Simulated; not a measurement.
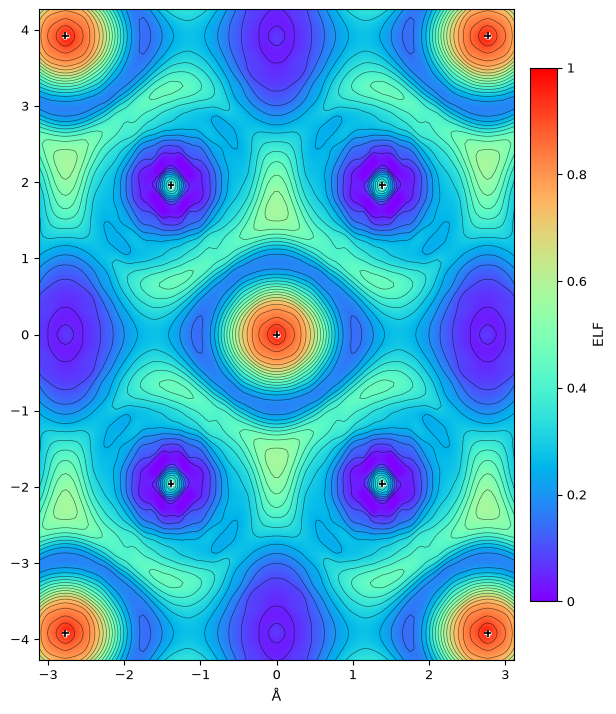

The electron localisation function on a plane through atoms (crosses mark nuclei in the plane).

All numbers below come from DFT r2SCAN, scalar-relativistic, plane waves, PAW.

Candidates:
A. Pt, a = 3.17 Å, b = 3.17 Å, c = 3.12 Å, α = 90.00°, β = 90.00°, γ = 90.00°. Space group I4/mmm; a structure from a database of computed crystals, not necessarily the ambient phase; changed on purpose from its base cell (strain +0.000 along x and y, -0.015 along z, atoms carried along); computed pressure about −3 GPa in this cell.
B. MnGa4, a = 5.54 Å, b = 5.54 Å, c = 5.54 Å, α = 90.00°, β = 90.00°, γ = 90.00°. Space group Im-3m; a structure from a database of computed crystals, not necessarily the ambient phase; spin-polarised.

Which candidate gave the map?

Answer. Candidate B: MnGa4 on the (110) plane of the conventional cell, which holds Mn and Ga. Mn–Ga (2.40 Å): the ELF is about 0.40 at the midpoint.

Cost: of two timed runs behind this (r2SCAN single point), the shorter took 47 s of wall time and the longer 2.3 min, on one thread of Intel Xeon at 2.5 GHz (Skylake/Cascade Lake). The hosts were shared with other jobs. The program was a development build.
